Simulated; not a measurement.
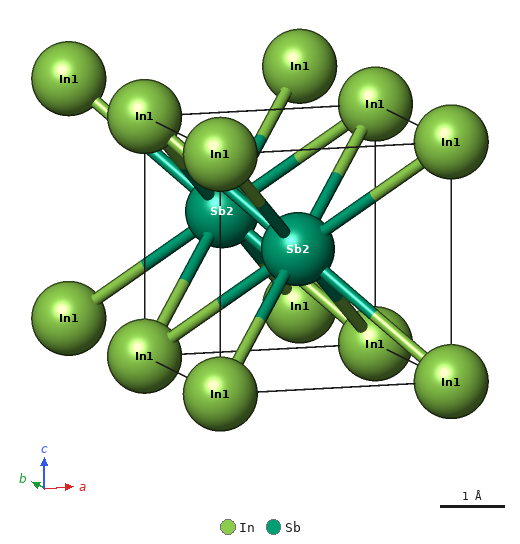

Reference structure: a symmetric starting cell of InSb. The picture is a ball-and-stick view of the cell of the calculation, repeated 1 × 2 × 1 with one cell outlined, seen slightly off an axis.

These are results of DFT PBEsol, scalar-relativistic, plane waves, PAW, not measurements. Set-up: plane-wave cutoff 420 eV; k-point mesh 10 × 10 × 10; occupations gaussian; smearing width 0.1 eV; no spin polarisation.

Change: The cell is strained by −3.2 % along c and −1.7 % across it (volume −6.4 %) and atoms are displaced by 0.15 Å relative to the cell: In1 0.15 Å along −c, Sb2 0.15 Å along +c. No relaxation follows. The starting cell wasn't computed here and needn't be at equilibrium, so the pressure needn't be due to the change alone.

Question: Predict the response.

Answer: The pressure is 1.2 GPa (not all of it need come from the change, since the unchanged cell can be under pressure at this level too). The principal stresses (compression positive) are −0.1 GPa along c and 1.8 GPa across it. The largest forces, 0.41 eV/Å, act on In1 and Sb2; on In1 it points along +c. The forces point straight back along the displacements (cosine −1.00). Some distances before and after: In–Sb 3.298 → 3.069 to 3.400 Å. The space group (tolerance 0.01 Å) goes from Pm-3m (No. 221) to P4mm (No. 99).

The changed structure in the same view:

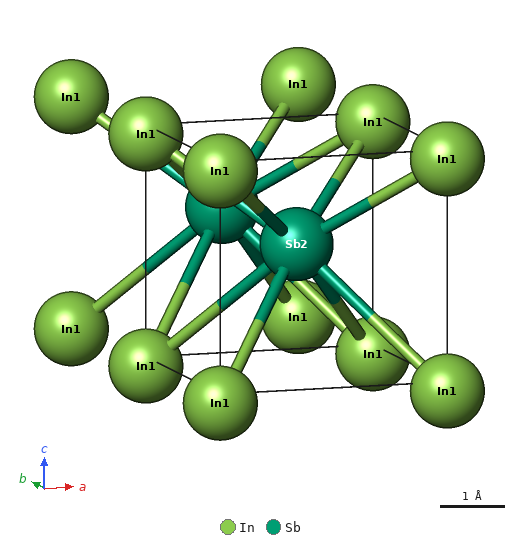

The PBEsol single point behind this (2 atoms in its input) took 16 s (wall time) on one thread (processor not recorded). The program was a development build.
